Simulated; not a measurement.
# Band-structure calculation, with input and output: Li$_{2}$WO$_{4}$ (part 2 of 2)

The same run, continued: Li$_{2}$WO$_{4}$ (R-3, 42 atoms in the cell); DFT PBEsol, scalar-relativistic, plane waves, PAW, no spin polarisation; cutoff 420 eV, 3×3×3 k-mesh, Gaussian smearing of 0.02 eV. The structure derives from a Materials Project entry.

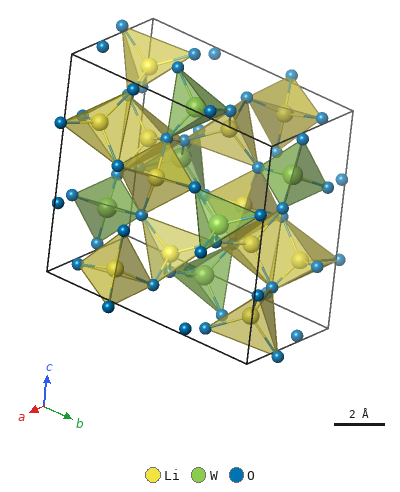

**Figure 1.** The input geometry (polyhedral view of the cell of the calculation, seen slightly off an axis; polyhedra are completed across the faces of the cell).

## Output, continued
```
  k-point 1: bands = ["-70.3228", "-70.3228", "-70.3228", "-70.3228", "-70.3228", "-70.3228", "-38.6274", "-38.6263", "-38.6261", "-38.6244", "-38.6240", "-38.6235", "-38.6096", "-38.6090", "-38.6086", "-38.6068", "-38.6066", "-38.6054", "-34.8383", "-34.8382", "-34.8380", "-34.8361", "-34.8360", "-34.8357", "-34.8212", "-34.8211", "-34.8207", "-34.8200", "-34.8199", "-34.8196", "-34.8082", "-34.8080", "-34.8077", "-34.8076", "-34.8071", "-34.8070", "-13.7644", "-13.6597", "-13.6207", "-13.5805",
      "-13.5217", "-13.5071", "-13.1077", "-13.1020", "-13.0874", "-13.0861", "-13.0569", "-13.0452", "-13.0241", "-13.0179", "-12.9972", "-12.9895", "-12.9752", "-12.9657", "-12.9588", "-12.9452", "-12.9318", "-12.9219", "-12.9010", "-12.8952", "-1.2406", "-1.2200", "-1.1211", "-1.0944", "-1.0611", "-1.0108", "-0.9885", "-0.9209", "-0.8777", "-0.8442", "-0.8116", "-0.7733", "-0.7226", "-0.6656", "-0.6376", "-0.5796", "-0.5219", "-0.4830", "-0.4607", "-0.4387",
      "-0.4108", "-0.3889", "-0.3530", "-0.3135", "-0.2719", "-0.2519", "-0.2250", "-0.1856", "-0.1409", "-0.0927", "0.1138", "0.1268", "0.2382", "0.2752", "0.2950", "0.3304", "1.0499", "1.1198", "1.1316", "1.2567", "1.2758", "1.2943", "1.3368", "1.4101", "1.4217", "1.4755", "1.5203", "1.5683", "1.6122", "1.6953", "1.7453", "1.8080", "1.8208", "1.8389", "1.8839", "1.9444", "1.9806", "1.9935", "2.0426", "2.0845",
      "2.1831", "2.2133", "2.2336", "2.2843", "2.3014", "2.3223", "2.3333", "2.3560", "2.4217", "2.4460", "2.4724", "2.5480", "7.7812", "7.8038", "7.8114", "7.8235", "7.8428", "7.8789", "7.9061", "7.9296", "7.9728", "7.9898", "8.0205", "8.0306", "8.3580", "8.9579", "9.0378", "9.0756", "9.1937", "9.2559", "9.3296", "9.4139", "9.4581", "9.4688", "9.5486", "9.5865", "9.6107", "9.6370", "9.6948", "9.7385",
      "9.7472", "9.8097", "9.8250", "10.1047", "10.6186", "10.7288", "11.0389", "11.2623", "11.6029", "12.0181", "12.2428", "12.4431", "12.7324", "13.0018", "13.0916", "13.2468", "13.3718", "13.5386", "13.6429", "13.7769", "13.8904", "14.0459", "14.1868", "14.4876", "14.6499", "14.7704", "14.7936", "15.0640", "15.1064", "15.2552", "15.3007", "15.4470", "15.5127", "15.6696", "15.8296", "16.0418", "16.0672", "16.2841", "16.3112", "16.4214",
      "16.6216", "16.7214", "16.9656", "17.1217", "17.1886", "17.3126", "17.4044", "17.5142", "17.5674", "17.7319", "17.7753", "17.8908", "17.9769", "18.0229", "18.2563", "18.4688", "18.5342", "18.5916", "18.7162", "18.8748", "18.9779", "19.0752", "19.0988", "19.3063", "19.3427", "19.4400", "19.5043", "19.5486", "19.5785", "19.7397", "19.8229", "19.8786", "20.0079", "20.0987", "20.1649", "20.2617", "20.3494"]
  k-point 2: bands = ["-70.3228", "-70.3228", "-70.3228", "-70.3228", "-70.3228", "-70.3228", "-38.6273", "-38.6264", "-38.6261", "-38.6244", "-38.6241", "-38.6233", "-38.6098", "-38.6089", "-38.6086", "-38.6068", "-38.6065", "-38.6056", "-34.8383", "-34.8381", "-34.8380", "-34.8361", "-34.8359", "-34.8358", "-34.8212", "-34.8210", "-34.8209", "-34.8199", "-34.8197", "-34.8197", "-34.8080", "-34.8079", "-34.8078", "-34.8077", "-34.8071", "-34.8071", "-13.6968", "-13.6945", "-13.6579", "-13.5854",
      "-13.5193", "-13.5122", "-13.1085", "-13.0979", "-13.0884", "-13.0791", "-13.0482", "-13.0386", "-13.0232", "-13.0143", "-13.0042", "-12.9925", "-12.9755", "-12.9700", "-12.9582", "-12.9521", "-12.9391", "-12.9123", "-12.9016", "-12.8931", "-1.2088", "-1.1543", "-1.1207", "-1.0646", "-1.0339", "-1.0021", "-0.9791", "-0.9405", "-0.9125", "-0.8590", "-0.8137", "-0.7751", "-0.7245", "-0.6844", "-0.6481", "-0.5843", "-0.5776", "-0.5153", "-0.4594", "-0.4468",
      "-0.3922", "-0.3637", "-0.3494", "-0.3288", "-0.3001", "-0.2702", "-0.2356", "-0.2018", "-0.1219", "-0.0869", "0.0791", "0.1601", "0.1700", "0.2777", "0.3255", "0.3489", "1.0869", "1.1110", "1.1732", "1.2130", "1.2453", "1.2718", "1.3157", "1.3973", "1.4699", "1.5220", "1.5830", "1.5918", "1.6240", "1.6964", "1.7132", "1.7203", "1.8383", "1.8755", "1.8885", "1.9355", "1.9818", "1.9906", "2.0632", "2.1085",
      "2.1952", "2.2216", "2.2553", "2.2646", "2.2943", "2.3033", "2.3302", "2.3526", "2.4137", "2.4618", "2.4784", "2.5011", "7.7692", "7.7936", "7.8187", "7.8354", "7.8515", "7.8808", "7.9110", "7.9389", "7.9687", "7.9967", "8.0188", "8.0548", "8.8118", "8.8558", "8.9566", "9.0069", "9.1997", "9.2508", "9.2907", "9.3880", "9.4717", "9.4862", "9.5379", "9.5858", "9.5961", "9.6875", "9.7045", "9.7128",
      "9.7586", "9.8407", "9.8754", "9.9270", "10.0004", "10.6491", "11.2306", "11.3194", "11.6597", "11.9613", "12.6397", "12.6656", "12.7987", "13.0067", "13.1799", "13.2632", "13.3845", "13.4834", "13.5701", "13.7168", "13.8172", "13.9351", "14.1944", "14.3537", "14.5238", "14.6954", "14.7604", "14.9296", "15.0452", "15.2883", "15.3482", "15.6058", "15.6781", "15.8291", "15.8910", "15.9195", "15.9949", "16.1903", "16.3580", "16.5058",
      "16.5724", "16.7042", "16.9010", "16.9601", "17.0179", "17.3699", "17.4718", "17.5146", "17.5617", "17.8164", "17.9284", "17.9937", "18.1166", "18.1689", "18.2321", "18.3992", "18.5438", "18.6356", "18.7812", "18.8456", "18.9730", "19.0675", "19.2264", "19.2523", "19.3434", "19.3625", "19.4402", "19.6041", "19.6334", "19.7492", "19.8480", "19.9023", "20.0015", "20.0623", "20.1880", "20.2594", "20.3086"]
  k-point 5: bands = ["-70.3228", "-70.3228", "-70.3228", "-70.3228", "-70.3228", "-70.3228", "-38.6272", "-38.6263", "-38.6263", "-38.6244", "-38.6244", "-38.6230", "-38.6100", "-38.6087", "-38.6086", "-38.6066", "-38.6065", "-38.6056", "-34.8382", "-34.8381", "-34.8380", "-34.8362", "-34.8360", "-34.8358", "-34.8213", "-34.8209", "-34.8207", "-34.8201", "-34.8198", "-34.8196", "-34.8080", "-34.8079", "-34.8077", "-34.8076", "-34.8072", "-34.8071", "-13.7198", "-13.6562", "-13.6268", "-13.5817",
      "-13.5564", "-13.5360", "-13.1037", "-13.1005", "-13.0867", "-13.0773", "-13.0438", "-13.0389", "-13.0321", "-13.0135", "-13.0072", "-12.9882", "-12.9821", "-12.9641", "-12.9547", "-12.9473", "-12.9278", "-12.9209", "-12.9077", "-12.8899", "-1.1856", "-1.1497", "-1.1256", "-1.0744", "-0.9894", "-0.9628", "-0.9389", "-0.9033", "-0.8757", "-0.8197", "-0.7954", "-0.7624", "-0.7311", "-0.6631", "-0.6460", "-0.6361", "-0.6264", "-0.5704", "-0.5630", "-0.4890",
      "-0.4405", "-0.4145", "-0.3554", "-0.3303", "-0.3056", "-0.2669", "-0.2210", "-0.2073", "-0.1497", "-0.0978", "0.1071", "0.1903", "0.2509", "0.2619", "0.2893", "0.3327", "1.0083", "1.1036", "1.1435", "1.2055", "1.2369", "1.3809", "1.3948", "1.4425", "1.4774", "1.5350", "1.5501", "1.6083", "1.6357", "1.6687", "1.7177", "1.7249", "1.7906", "1.8617", "1.8867", "1.9512", "2.0036", "2.0751", "2.0927", "2.1019",
      "2.1709", "2.2167", "2.2236", "2.2620", "2.2787", "2.3157", "2.3367", "2.3588", "2.3879", "2.4023", "2.4887", "2.5143", "7.7731", "7.7915", "7.8044", "7.8338", "7.8670", "7.8743", "7.9249", "7.9335", "7.9767", "7.9848", "8.0346", "8.0416", "8.7546", "8.9862", "9.0067", "9.1232", "9.2051", "9.2651", "9.3894", "9.4201", "9.4600", "9.5022", "9.5232", "9.5550", "9.5815", "9.6158", "9.6893", "9.7053",
      "9.7715", "9.8086", "9.8424", "10.1307", "10.3318", "10.3677", "10.3956", "11.0794", "11.6366", "12.1970", "12.5415", "12.6096", "13.0364", "13.0864", "13.1954", "13.3294", "13.5699", "13.6574", "13.7563", "13.9049", "13.9928", "14.1311", "14.2604", "14.2805", "14.4563", "14.5504", "14.6498", "14.8486", "15.0286", "15.2310", "15.3630", "15.4118", "15.4605", "15.4990", "15.7097", "15.8029", "15.8894", "16.1075", "16.3664", "16.5093",
      "16.7493", "16.8555", "16.8994", "16.9592", "17.1840", "17.2790", "17.3141", "17.4659", "17.5894", "17.7445", "17.9785", "18.0363", "18.0728", "18.2947", "18.3412", "18.5160", "18.6134", "18.7988", "18.8316", "18.9959", "19.0616", "19.2257", "19.2871", "19.3311", "19.4185", "19.5148", "19.5353", "19.5773", "19.6820", "19.7626", "19.7926", "19.8581", "19.8940", "20.0200", "20.1134", "20.2461", "20.3227"]
--- Löwdin populations: 42 sites ---
  site symbol       q [e]
     0     Li      2.2733
     1     Li      2.2733
     2     Li      2.2666
     3     Li      2.2666
     4     Li      2.2666
     5     Li      2.2733
     6     Li      2.2666
     7     Li      2.2733
     8     Li      2.2733
     9     Li      2.2666
    10     Li      2.2666
    11     Li      2.2733
    12      W     12.2244
    13      W     12.2244
    14      W     12.2244
    15      W     12.2244
    16      W     12.2244
    17      W     12.2244
    18      O      6.7446
    19      O      6.7354
    20      O      6.7446
    21      O      6.7387
    22      O      6.7354
    23      O      6.7337
    24      O      6.7337
    25      O      6.7387
    26      O      6.7446
    27      O      6.7387
    28      O      6.7354
    29      O      6.7387
    30      O      6.7354
    31      O      6.7337
    32      O      6.7354
    33      O      6.7337
    34      O      6.7387
    35      O      6.7387
    36      O      6.7446
    37      O      6.7337
    38      O      6.7337
    39      O      6.7354
    40      O      6.7446
    41      O      6.7446
  spilling = 0.006438 (of n_electrons = 264.000000)
```

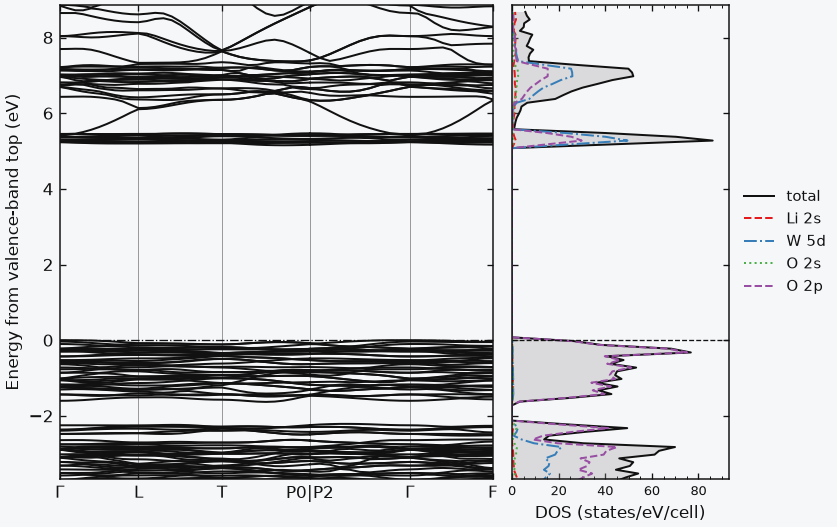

**Figure 2.** Band structure along Γ–L–T–P0|P2–Γ–F and density of states (projected on Löwdin-orthogonalised atomic shells), with energies from the valence-band top. There is a gap of 5.15 eV on this path.

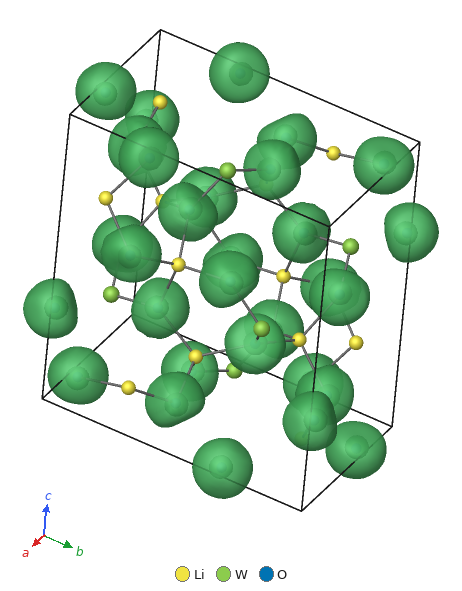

**Figure 3.** Isosurface of the electron localisation function at 0.7 (green), seen slightly off an axis. Only the valence region is drawn (cores and ρ < 0.01 e/Å³ removed). Sticks mark near contacts. The outline is the calculation cell. Along the contacts the grid gives the following. W–O (1.78 Å): the ELF peaks at about 0.75 in the valence shell of O, 0.5 Å from its nucleus, and drops to about 0.35 between the two atoms. Li–O (1.93 Å): the ELF is about 0.55 at the midpoint. The fields are those of the smooth PAW valence density.

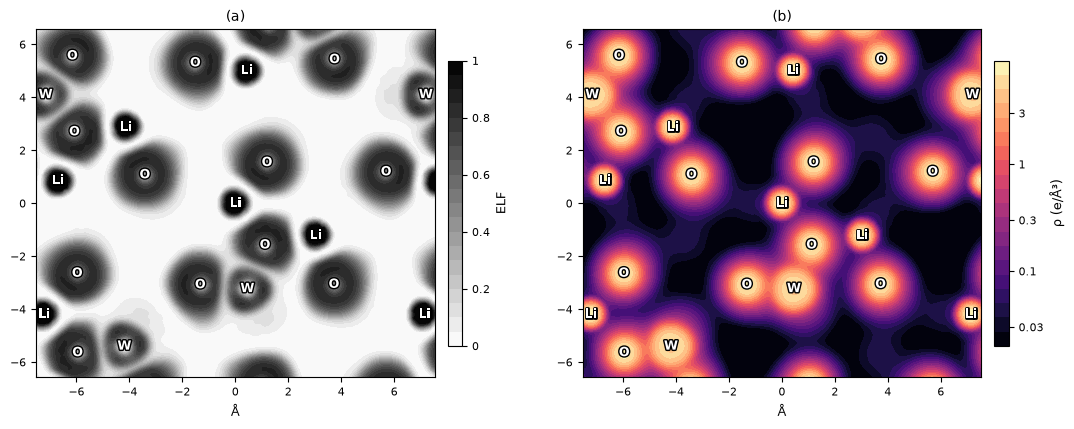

**Figure 4.** (a) electron localisation function; (b) valence electron density on the (111) plane of the calculation cell. W–O (1.78 Å): ρ at the midpoint is about 1.6 e/Å³; the ELF peaks at about 0.75 in the valence shell of O, 0.5 Å from its nucleus, and drops to about 0.35 between the two atoms. Li–O (1.94 Å): ρ is about 0.37 e/Å³ halfway; the ELF is about 0.55 at the midpoint. Li–O (1.99 Å): ρ at the midpoint is about 0.32 e/Å³; the ELF is about 0.55 at the midpoint. The density dies away to nearly zero in the voids. The strong features right at Li and W lie inside the PAW spheres (semicore, d or f shells) and say nothing about bonding.

## Summary

- outcome: converged
- space group (tolerance 0.01 Å): R-3 (148)
- electrons treated: 264
- free energy: −77470.0622 eV
- Fermi energy: 5.158 eV
- gap on the k-point mesh: 5.15 eV
- gap on the band path: 5.15 eV
- pressure: −0.02 GPa
- largest force (length of the vector): 0.003 eV/Å
- hardware: 8 threads of Intel Xeon @ 2.50GHz (Skylake/Cascade Lake), 64 GiB of memory available, shared host
- wall time: 73 s (CPU time 9.5 min)
- peak memory: 7 GiB

Spin–orbit coupling is left out, which matters for W.
